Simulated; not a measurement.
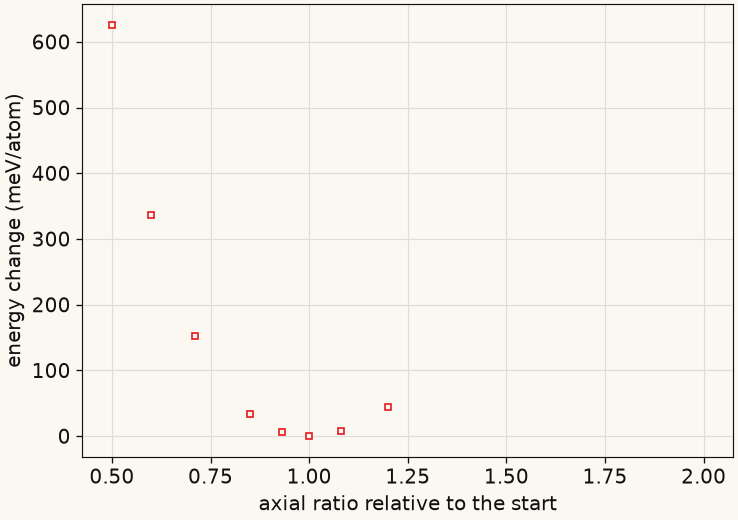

The plot gives the computed energy change against relative axial ratio for CsCaBr₃, space group Pm-3m (No. 221).

The given structure:
```
CELL_PARAMETERS angstrom
5.70867 0.00000 0.00000
0.00000 5.70867 0.00000
0.00000 0.00000 5.70867
ATOMIC_POSITIONS crystal
Cs 0.00000 0.00000 0.00000
Ca 0.50000 0.50000 0.50000
Br 0.50000 0.00000 0.50000
Br 0.00000 0.50000 0.50000
Br 0.50000 0.50000 0.00000
```

Computed with an electronic-structure code: deformation of a crystal at fixed volume, lengths along the axis scaled against those across it, fractional coordinates fixed, by plane-wave density functional theory with PAW datasets, free energies less that of the undisturbed cell; scalar-relativistic. Level: PBE, no spin polarisation.

```csv
setting,value
wave cutoff,420 eV
k mesh,6×6×6
occupations,Gaussian
smearing width,0.05 eV
k shift,"(0, 0, 0) (mesh steps)"
start,as given
path,trigonal
axis direction,"(0.5774, 0.5774, 0.5774) (Cartesian unit vector)"
```

The points at relative axial ratio 1.41, 1.70 and 2.00 are left out of the plot. What values does the calculation give there?

```json
{"axial ratio relative to the start": "1.41", "energy change (meV/atom)": "171"}
{"axial ratio relative to the start": "1.70", "energy change (meV/atom)": "470"}
{"axial ratio relative to the start": "2.00", "energy change (meV/atom)": "924"}
```

Caveats: gap closes along the scan on a mesh chosen for the insulator; reference crystal is not relaxed.

Time and hardware: 11 of the runs behind this (PBE single point; inputs of 5 atoms) took 6 to 9.5 s of wall time each (median 8.8 s), on one thread (processor not recorded). The program was a development build.
